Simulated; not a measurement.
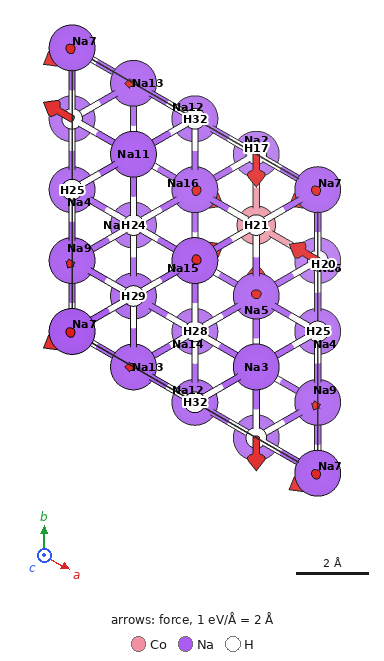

Starting geometry of a defect cell of composition Na₁₅CoH₁₆ with the computed forces as red arrows. A ball-and-stick model of the cell of the calculation (origin shifted), seen along the c axis.

Case: Co on a Na site (a), charge +0, atoms relaxed at the host's cell.

Level of theory: DFT PBE, scalar-relativistic, plane waves, PAW.

Input file:
```yaml
crystal:
  lattice:
    - [-4.8309073878, 4.8309073878, 4.8309073878]
    - [4.8309073878, -4.8309073878, 4.8309073878]
    - [4.8309073878, 4.8309073878, -4.8309073878]
  atoms:
    - { symbol: Co, position: [0.5, 0.5, 0.0], spin: 3.0 }
    - { symbol: Na, position: [0.5, 0.75, 0.75] }
    - { symbol: Na, position: [0.5, 0.0, 0.5] }
    - { symbol: Na, position: [0.75, 0.25, 0.0] }
    - { symbol: Na, position: [0.5, 0.25, 0.25] }
    - { symbol: Na, position: [0.75, 0.5, 0.75] }
    - { symbol: Na, position: [0.75, 0.75, 0.5] }
    - { symbol: Na, position: [0.0, 0.0, 0.0] }
    - { symbol: Na, position: [0.75, 0.0, 0.25] }
    - { symbol: Na, position: [0.0, 0.25, 0.75] }
    - { symbol: Na, position: [0.0, 0.5, 0.5] }
    - { symbol: Na, position: [0.25, 0.75, 0.0] }
    - { symbol: Na, position: [0.0, 0.75, 0.25] }
    - { symbol: Na, position: [0.25, 0.0, 0.75] }
    - { symbol: Na, position: [0.25, 0.25, 0.5] }
    - { symbol: Na, position: [0.25, 0.5, 0.25] }
    - { symbol: H, position: [0.5, 0.75, 0.25] }
    - { symbol: H, position: [0.5, 0.0, 0.0] }
    - { symbol: H, position: [0.5, 0.25, 0.75] }
    - { symbol: H, position: [0.75, 0.5, 0.25] }
    - { symbol: H, position: [0.5, 0.5, 0.5] }
    - { symbol: H, position: [0.75, 0.75, 0.0] }
    - { symbol: H, position: [0.75, 0.0, 0.75] }
    - { symbol: H, position: [0.0, 0.25, 0.25] }
    - { symbol: H, position: [0.75, 0.25, 0.5] }
    - { symbol: H, position: [0.0, 0.5, 0.0] }
    - { symbol: H, position: [0.0, 0.75, 0.75] }
    - { symbol: H, position: [0.25, 0.0, 0.25] }
    - { symbol: H, position: [0.0, 0.0, 0.5] }
    - { symbol: H, position: [0.25, 0.25, 0.0] }
    - { symbol: H, position: [0.25, 0.5, 0.75] }
    - { symbol: H, position: [0.25, 0.75, 0.5] }
  host:
    lattice:
      - [0.0, 2.4154536939, 2.4154536939]
      - [2.4154536939, 0.0, 2.4154536939]
      - [2.4154536939, 2.4154536939, 0.0]
    atoms:
      - { symbol: Na, position: [0.0, 0.0, 0.0] }
      - { symbol: H, position: [0.5, 0.5, 0.5] }
basis:
  ecutwfc: 420
  xc_grid: 2
kpoints:
  mp_grid: { grid: [2, 2, 2], shift: [0.5, 0.5, 0.5] }
hamiltonian:
  xc: pbe
scf:
  occupations: { method: gaussian, width: 0.01 }
output:
  forces: true
  stress: false
  eigenvalues: true
  populations: true
  charged_corrections:
    defect_position: [0.5, 0.5, 0.0]
    epsilon: [[10.1098, 0.0, 0.0], [0.0, 10.1098, 0.0], [0.0, 0.0, 10.1098]]
magnetization:
  spin_polarized: true
relax:
  adjacent_minimum: "off"
  f_tol: 0.025
  max_steps: 45
```

Command:
```bash
dft run input.yaml --threads 4 --pin off --max-ram 6144MiB --backend cpu --events-out ev --progress --plain --runs-dir out
```

> Is this structure relaxed? If not, where do the atoms go?

It isn't relaxed: the largest force vector, on H atoms, is 0.57 eV/Å. The atoms end up moving mostly along the starting forces (cosine between the two patterns 1.00). Over 3 accepted moves (4 points after the start) the energy falls by 1.118 eV per cell of the calculation. The largest force component goes from 0.57 to 0.024 eV/Å. 1 step only repeated the SCF at the same geometry. The largest moves, 0.56 Å, are those of H17, H19, H20, H22, H30 and H31. H30 goes along [1 1 0]. By element the largest moves are H 0.56 Å, Na 0.13 Å. Co stays in place. The cell doesn't change. Near-neighbour distances that change, for instance: Co1–H17 2.415 → 1.852 Å, Na11–H20 2.415 → 2.979 Å, Na10–Na12 3.416 → 3.285 Å, Na10–H23 2.415 → 2.510 Å. Among the angles between lasting bonds that change: Na2–H31–Na10 180.0° → 157.1°, H19–Na15–H31 90.0° → 67.1°, H21–Na15–H29 180.0° → 173.8°.

Limits of the set-up: the periodic images lie only 8.4 Å apart, so the values are limited by the cell's size.

The PBE relaxation behind this (32 atoms in its input) took 24 s of wall time on 4 threads of Arm Neoverse V2, with a peak memory of 1.2 GiB. The machine was shared with other jobs. The program was a development build.
